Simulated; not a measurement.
Rh: several calculations on one system

## 1. Relaxation

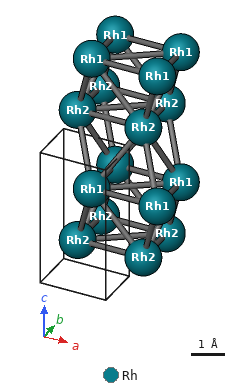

Crystalline Rh (set up in P6_3/mmc), before the relaxation. The picture is a ball-and-stick view of the cell of the calculation, repeated 2 × 2 × 2 with one cell outlined, seen slightly off an axis.

Case: biaxial strain in the a-b plane of +6.0 %; c and atoms relaxed.

Method: DFT r2SCAN, scalar-relativistic, plane waves, PAW.

Input
```yaml
crystal:
  lattice:
    - [2.8658617745, 0.0, 0.0]
    - [-1.4329308873, 2.4819091005, 0.0]
    - [0.0, 0.0, 4.1920670021]
  atoms:
    - { symbol: Rh, position: [0.6666666667, 0.3333333333, 0.75] }
    - { symbol: Rh, position: [0.3333333333, 0.6666666667, 0.25] }
basis:
  ecutwfc: 500
kpoints:
  mp_grid: { grid: [24, 24, 12] }
hamiltonian:
  xc: r2scan
scf:
  occupations: { method: gaussian, width: 0.1 }
output:
  forces: true
  stress: true
  eigenvalues: true
relax:
  adjacent_minimum: "off"
  f_tol: 0.008
  max_steps: 40
  cell: { stress_tol: 0.015, fix: [a, b, gamma] }
```

Command:
```bash
dft run input.yaml --threads 1 --pin off --max-ram 2560MiB --backend cpu --events-out ev --progress --plain --runs-dir out
```

Q: Where does the relaxation end?

A: Over 3 accepted moves (4 points after the start) the energy falls by 2.9 meV per atom. All forces vanish by symmetry, so only the cell relaxes. The pressure goes from −15.53 to −12.55 GPa. At 1 point the geometry stayed and the basis and grid were re-selected for the new cell (energy shift of less than 0.05 meV per atom at most each time). No atom moves by more than 0.005 Å relative to the cell. The volume changes by −1.2 %, with a = b unchanged at 2.866 Å, c 4.192 → 4.142 Å (−1.2 %). Some distances before and after: Rh1–Rh2 2.670 → 2.651 Å. The space group stays P6_3/mmc (No. 194). Cost: 110 s on 1 thread of Intel(R) Xeon(R) Platinum 8375C CPU @ 2.90GHz (Ice Lake), on a shared host, peak memory 0.66 GiB.

Step by step:

```tsv
step	E − E(0), meV/atom	pressure, GPa	volume, Å³/atom	note
0	0.00	-15.53	14.909	
1	-2.34	-11.12	14.650	
2	-2.90	-12.60	14.732	
3	-2.90	-12.54	14.729	
4	-2.85	-12.55	14.729	same geometry, new basis
```

After the run, drawn alike:

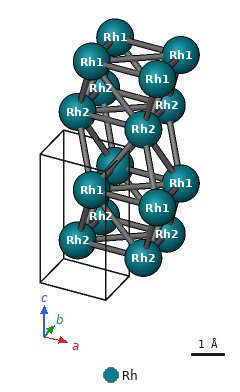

## 2. Relaxation

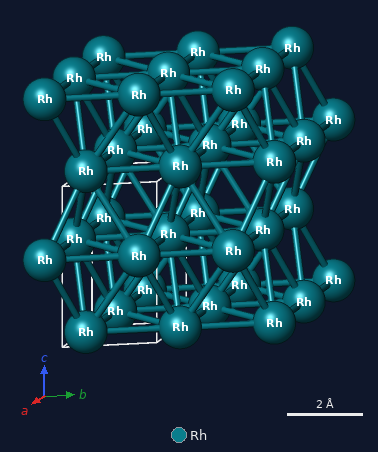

This is the input geometry for a relaxation of a crystal of Rh (set up in P6_3/mmc). The picture is a ball-and-stick view of the cell of the calculation, repeated 3 × 3 × 2 with one cell outlined, seen slightly off an axis.

Case: biaxial strain in the a-b plane of -4.0 %; c and atoms relaxed.

Method: DFT r2SCAN, scalar-relativistic, plane waves, PAW.

Input
```yaml
crystal:
  lattice:
    - [2.5954974562, 0.0, 0.0]
    - [-1.2977487281, 2.2477667325, 0.0]
    - [0.0, 0.0, 4.4529840354]
  atoms:
    - { symbol: Rh, position: [0.6666666667, 0.3333333333, 0.75] }
    - { symbol: Rh, position: [0.3333333333, 0.6666666667, 0.25] }
basis:
  ecutwfc: 500
kpoints:
  mp_grid: { grid: [24, 24, 12] }
hamiltonian:
  xc: r2scan
scf:
  occupations: { method: gaussian, width: 0.1 }
output:
  forces: true
  stress: true
  eigenvalues: true
  write_density: true
  write_potential: true
  elf: true
  volumetric_format: npy
relax:
  adjacent_minimum: "off"
  f_tol: 0.008
  max_steps: 40
  cell: { stress_tol: 0.015, fix: [a, b, gamma] }
```

Run as
```bash
dft run input.yaml --threads 1 --pin off --max-ram 2560MiB --backend cpu --events-out ev --progress --plain --runs-dir out
```

> What does the optimiser find from here?

Over 3 accepted moves (4 points after the start) the energy falls by 5.4 meV per cell of the calculation. All forces vanish by symmetry, so only the cell relaxes. The pressure goes from 19.80 to 16.11 GPa. At 1 point the geometry stayed and the basis and grid were re-selected for the new cell (energy shift of 0.1 meV per cell of the calculation at most each time). No atom moves by more than 0.005 Å relative to the cell. Cell: a = b unchanged at 2.595 Å, c 4.453 → 4.505 Å (+1.2 %). Volume +1.2 %. Near-neighbour distances that change, for instance: Rh1–Rh2 2.684 → 2.705 Å. The space group stays P6_3/mmc (No. 194).

After the run, drawn alike:

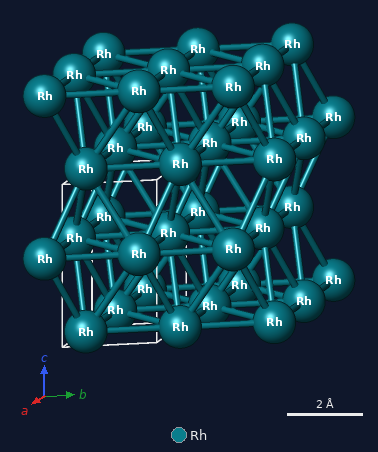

## 3. A change

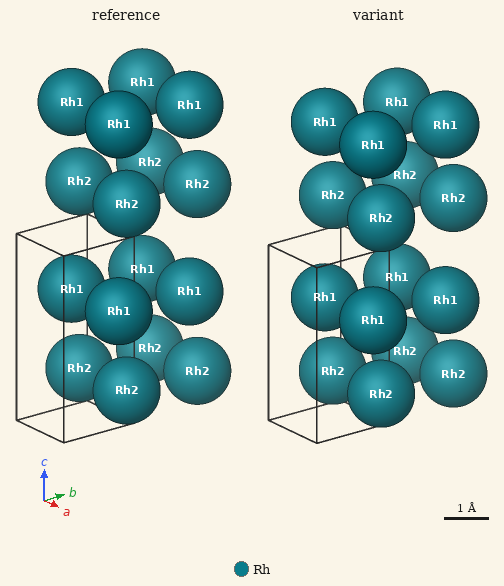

Left: a crystal of Rh (set up in P6_3/mmc). Right: the same structure after one change, at the same scale. The picture is a spheres-only view of the cell of the calculation, repeated 2 × 2 × 2 with one cell outlined, seen slightly off an axis.

Theory: DFT r2SCAN, scalar-relativistic, plane waves, PAW. Settings: plane-wave cutoff 500 eV; k-point mesh 24 × 24 × 12; occupations gaussian; smearing width 0.1 eV; no spin polarisation.

What was changed?

Answer. Uniaxial strain along c, −6.0 %, is applied. The a and b axes and the atoms are relaxed.

And its effect?

Answer. The energy rises by 63.6 meV per atom. The pressure goes from 0.0 to 7.7 GPa. The principal stresses (compression positive) are 23.2 GPa along c and none across it. The volume changes by −1.6 %, with a = b 2.704 → 2.766 Å (+2.3 %), c 4.349 → 4.088 Å (−6.0 %). No atom moves by more than 0.005 Å relative to the cell. Among the bonded contacts that change: Rh–Rh 2.677 → 2.594 Å, Rh–Rh 2.704 → 2.766 Å. The space group stays P6_3/mmc (No. 194).

## 4. Series

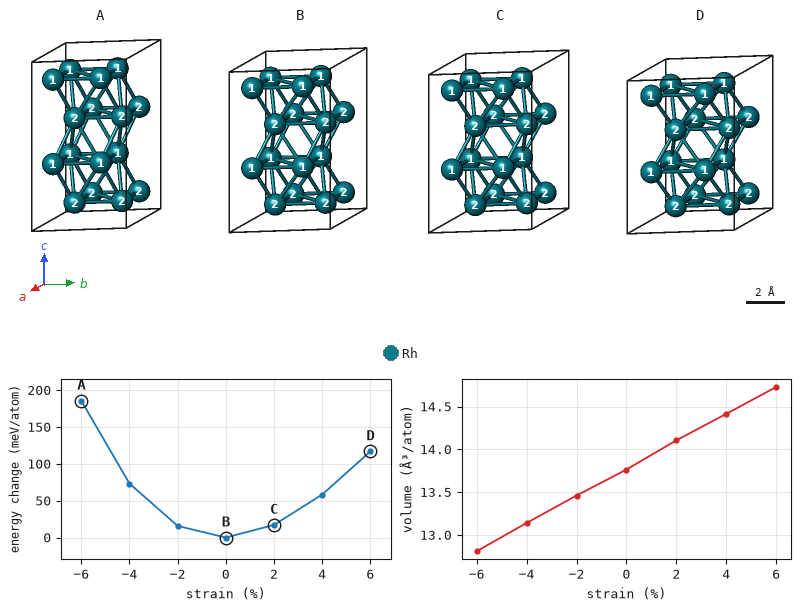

Members of a series of calculations on solid Rh (set up in P6_3/mmc), marked on the first curve. Style: ball-and-stick. Shown: the cell of the calculation, repeated to show the pattern, slightly off an axis.

The calculation used DFT r2SCAN, scalar-relativistic, plane waves, PAW. Set-up: plane-wave cutoff 500 eV; k-point mesh 24 × 24 × 12; occupations gaussian; smearing width 0.1 eV; no spin polarisation.

Which kind of strain is it, and how does the structure respond?

Biaxial strain in the a–b plane, c and atoms relaxed. A (strain −6.0 %): energy change 186 meV/atom, volume 12.81 Å³ per atom. B (strain 0.0 %): energy change 0.0 meV/atom, volume 13.76 Å³ per atom. C (strain 2.0 %): energy change 17.2 meV/atom, volume 14.11 Å³ per atom. D (strain 6.0 %): energy change 117 meV/atom, volume 14.73 Å³ per atom. The rest compares A with D. The drawn cell changes as follows: a = b 5.083 → 5.732 Å (+12.8 %), c 9.161 → 8.283 Å (−9.6 %); the volume changes by +15.0 %. Among the bonded contacts that change: Rh–Rh 2.541 → 2.866 Å, Rh–Rh 2.720 → 2.651 Å.
